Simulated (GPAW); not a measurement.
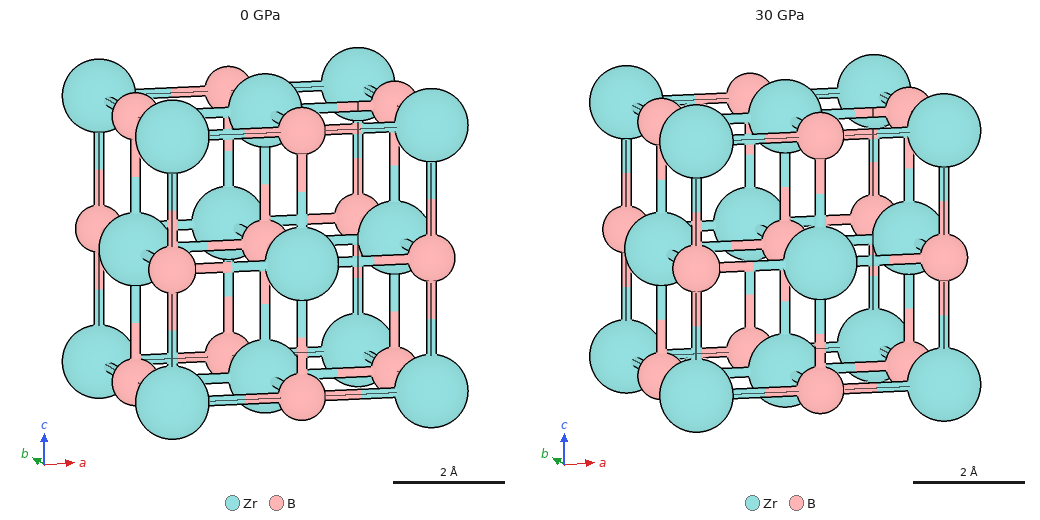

ZrB, rock salt (NaCl type), space group Fm-3m (No. 225), relaxed (cell and atoms) under a series of hydrostatic pressures; the conventional cell is drawn at the lowest and the highest, to one scale (sticks follow a distance rule). The start was a structure as deposited in the Crystallography Open Database.

Alike in all runs: GPAW 26.7.0; functional PBEsol; potentials PAW data sets generated in the run's folder for this functional; cutoff 800 eV; k mesh 10 × 10 × 10 on the run's cell of 2 atoms; occupations fermi-dirac, width 0.05 eV; no spin polarisation; no spin-orbit coupling.

| pressure (GPa) | volume (Å³/atom) | a (Å) |
| --- | --- | --- |
| 0.1 | 14.318 | 4.856 |
| 2.1 | 14.156 | 4.838 |
| 5.1 | 13.928 | 4.812 |
| 10.0 | ? | ? |
| 20.1 | 12.987 | 4.701 |
| 30.0 | 12.503 | 4.642 |

> What equation of state do the given rows imply, and what volume does it predict for the missing row?

The fit gives V0 = 14.33 Å³/atom, B0 = 170 GPa and B0′ = 3.8, which puts the volume at 10.0 GPa at 13.58 Å³/atom. The run gave volume 13.583 Å³/atom; a 4.772 Å.

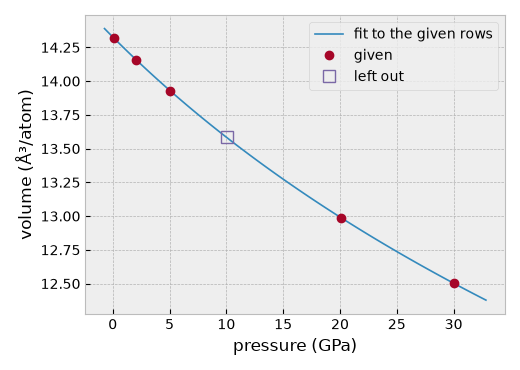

Volume against pressure, with the fit. The structure was kept in its own symmetry, so a change to another phase within this range wouldn't be seen.

Caveat: later steps reuse the first step's grids.

Time and hardware: 6 timed runs behind this (PBEsol cell relaxation; inputs of 2 atoms) needed 68 s to 1.7 min of wall time each (median 1.7 min), on one thread of Arm Neoverse V1. The hosts were shared, so the times are rough.
